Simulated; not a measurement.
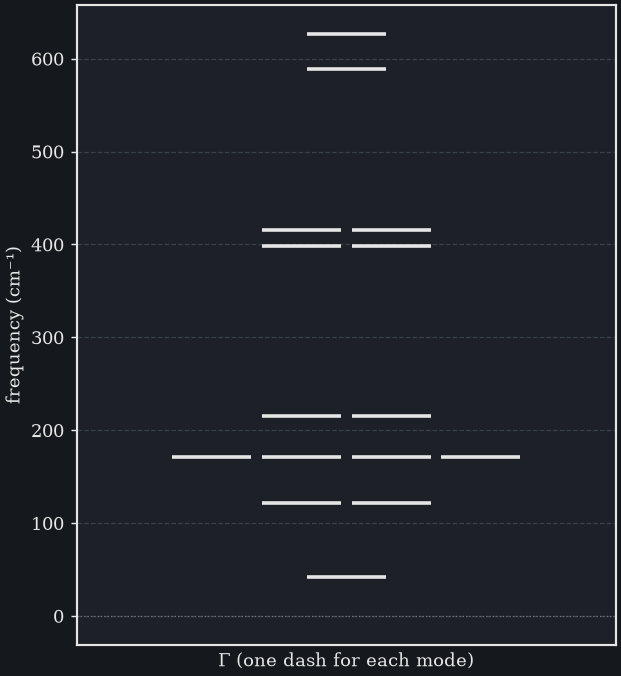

The plot gives the computed zone-centre optical phonon frequencies (the three acoustic modes are left out) for Mo₂N, space group I4_1/amd (No. 141).

Starting cell:
```xyz
6
Lattice="-2.1158 2.1158 3.9818 2.1158 -2.1158 3.9818 2.1158 2.1158 -3.9818" Properties=species:S:1:pos:R:3 pbc="T T T"
Mo    0.0000    0.0000    2.0856
Mo    2.1158    0.0000    0.0947
Mo    2.1158    0.0000    3.8871
Mo    0.0000    0.0000    5.8780
N     0.0000    0.0000    0.0000
N     0.0000    2.1158    1.9909
```

Calculation: harmonic phonon frequencies at the zone centre with atoms at rest in the given cell, without the long-range term of polar modes, the three translations left out, imaginary frequencies are negative; plane waves with PAW datasets, Γ-centred k mesh. Level: PBE, no spin polarisation.

```
       setting            value
   wave cutoff           420 eV
        k mesh         12×12×12
   occupations      Fermi–Dirac
smearing width          0.15 eV
      pressure            6 GPa
 phonon method  linear response
```

This calculation gives: highest mode 626.3 cm⁻¹ and lowest optical mode 42.2 cm⁻¹.

Now the cell is expanded by 2.0 % in volume, to 12.12 Å³/atom, with shape and atoms relaxed (pressure 0 GPa against 6). Predict the effect.

The highest mode falls from 626.3 to 606.4 cm⁻¹ (−3.2 %) and the lowest optical mode goes from 42.2 to 42.9i cm⁻¹. The shift of the highest mode amounts to a Grüneisen parameter of 1.64. The change makes the structure dynamically unstable.

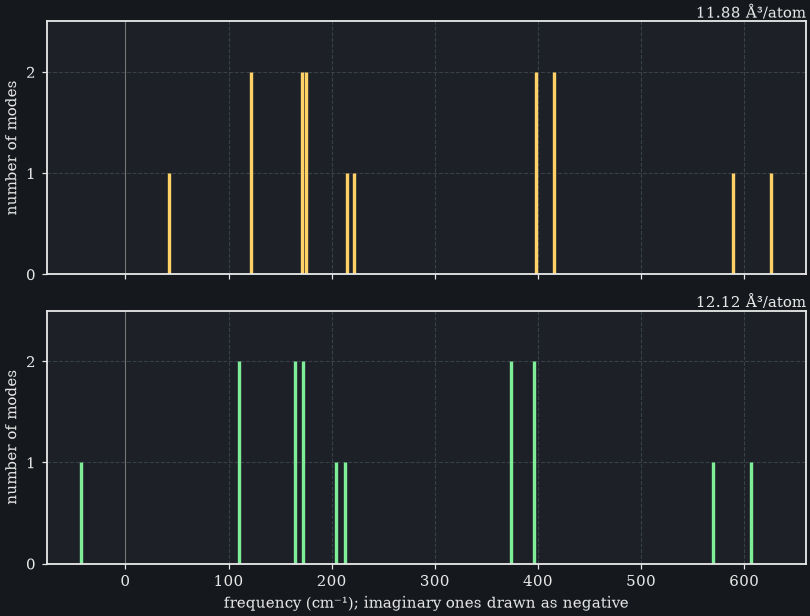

The two results together.

For both, limits of the calculation: metal sensitive to the k mesh.

Timing: of two timed runs behind this (PBE phonon), the shorter needed 5.8 min of wall time and the longer 5.9 min, on 2 threads of Arm Neoverse V1. Launch command: `dft run input.yaml --threads 2 --pin off --max-ram 7168MiB --backend cpu --events-out ev --progress --plain --runs-dir out`. The hosts were shared, so the times are rough. The program was a development build.
